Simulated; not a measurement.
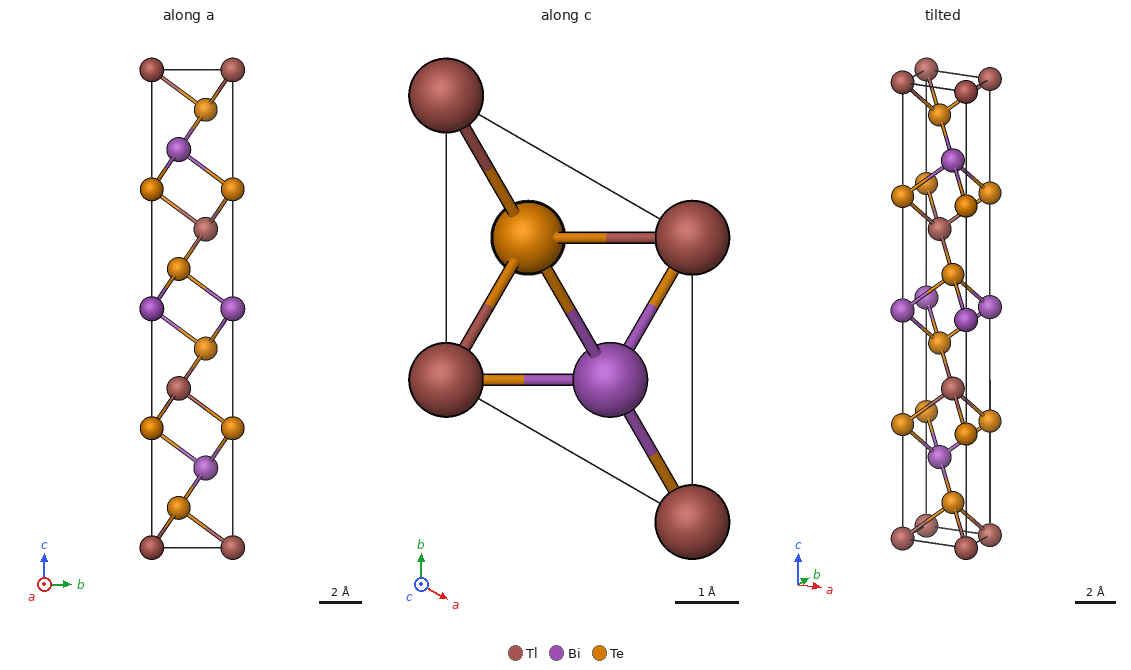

Ball-and-stick representation of a periodic structure, projected along the a axis, along the c axis and slightly off an axis. The parallelepiped is the conventional unit cell.

Give a description of the structure.

- Its composition is TlBiTe2.
- It takes space group R-3m (No. 166) on a rhombohedral (trigonal R) lattice.
- The structure is of the kind named α-NaFeO₂ type.
- One cell contains 3 Tl, 3 Bi, 6 Te, 12 atoms in all.
- Tl is coordinated by six Te in an octahedral arrangement at about 3.2 Å. Bi is linked to six Te in an octahedral arrangement at about 3.2 Å. The Te atoms are each bonded to three Bi and three Tl in an octahedral arrangement (about 3.2 Å to Bi, 3.2 Å to Tl).
- The bonds build a three-dimensional framework.

The initial geometry was a structure as deposited in the Crystallography Open Database. Earlier steps of the study may have refined or changed the cell and positions. The program was used for an electronic-structure calculation on it.

At this level of theory the cell isn't at rest (force components up to 0.9 eV/Å), so its distances can differ from those at equilibrium, the more so the softer the solid.

The PBE single point behind this (4 atoms in its input) took 5.1 s of wall time on one thread (processor not recorded). The command was `dft run input.yaml --threads 1 --pin off --max-ram 1331MiB --backend cpu --events-out ev --progress --plain --runs-dir out`. The program was a development build.
